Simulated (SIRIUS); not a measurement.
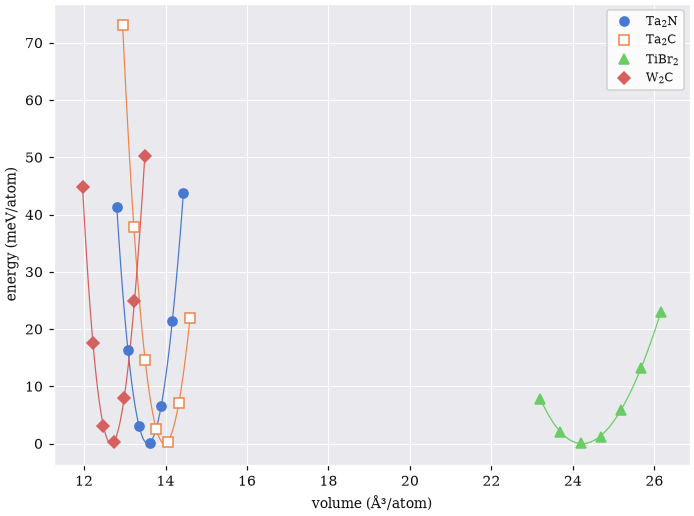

Computed with SIRIUS 7.12.0: all-electron LAPW DFT, no spin polarisation; energies at scaled volumes of the given cell, shape and fractions fixed, counted from the fit's minimum, third-order Birch-Murnaghan fit. Level: PBE.

- occupations: Fermi–Dirac
- smearing width: 0.05 eV
- potentials: all electron FP LAPW

Caption: Energy against volume, with one curve for each compound, for Ta₂C, Ta₂N, TiBr₂ and W₂C (all in space group P-3m1 (No. 164)).

Settings that differ: Ta2N: k mesh 10×10×6; Ta2C: k mesh 10×10×6; TiBr2: k mesh 8×8×4; W2C: k mesh 10×10×6.

The fitted equilibrium volumes, smallest first, are W₂C 12.667, Ta₂N 13.567, Ta₂C 13.977, TiBr₂ 24.230 Å³/atom. The fitted bulk moduli, smallest first, are TiBr₂ 53.7, Ta₂C 271.4, Ta₂N 279.0, W₂C 334.3 GPa.

Caveats: the atomic fractions, and in a volume scan the shape, are frozen while scaling, which makes layered, chain and framework solids too stiff.

Cost: 4 timed runs behind this (PBE equation of state; inputs of 3 atoms) took 18 to 72 min of wall time each, on one thread of Arm Neoverse V1 or Arm Neoverse V2. The hosts were shared with other jobs.
